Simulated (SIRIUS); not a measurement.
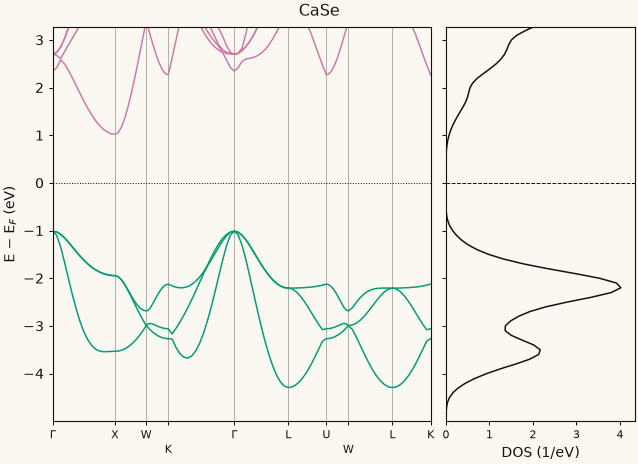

Band structure and density of states. Energies are counted from the Fermi level. The path runs straight from each named point to the next. The DOS curve is built from the levels of the k mesh with Gaussians 0.55 eV wide, which also blur the band edges; ripples of that width can come from the mesh.

Q: Which Bravais lattice do the labels of the path belong to?

A: A face-centred cubic lattice: the path Γ–X–W–K–Γ–L–U–W–L–K runs through the special points of its Brillouin zone.

System: rocksalt CaSe, space group Fm-3m (No. 225), 2 atoms in the primitive cell.

```xyz
2
Lattice="0.0000 2.9560 2.9560 2.9560 0.0000 2.9560 2.9560 2.9560 0.0000" Properties=species:S:1:pos:R:3 pbc="T T T"
Se    2.9560    2.9560    2.9560
Ca    0.0000    0.0000    0.0000
```

Computed with SIRIUS: PBE, all-electron FP-LAPW (Koelling-Harmon valence), no spin polarisation, no spin-orbit coupling, 8×8×8 k mesh.

Q: Is there a gap? Give its size, its kind and where the band edges lie.

A: The bands leave a gap. The gap along this path is 2.03 eV and indirect, from the valence-band top at Γ to the conduction-band bottom at X; the smallest direct gap is 2.96 eV, at X.

Spin-orbit coupling is left out, which matters for Se. LDA, GGA and most meta-GGA functionals understate gaps.

Time and hardware: the PBE band structure behind this (2 atoms in its input) took 72 s of wall time on one thread of Arm Neoverse V1. The host was shared, so the time is rough.
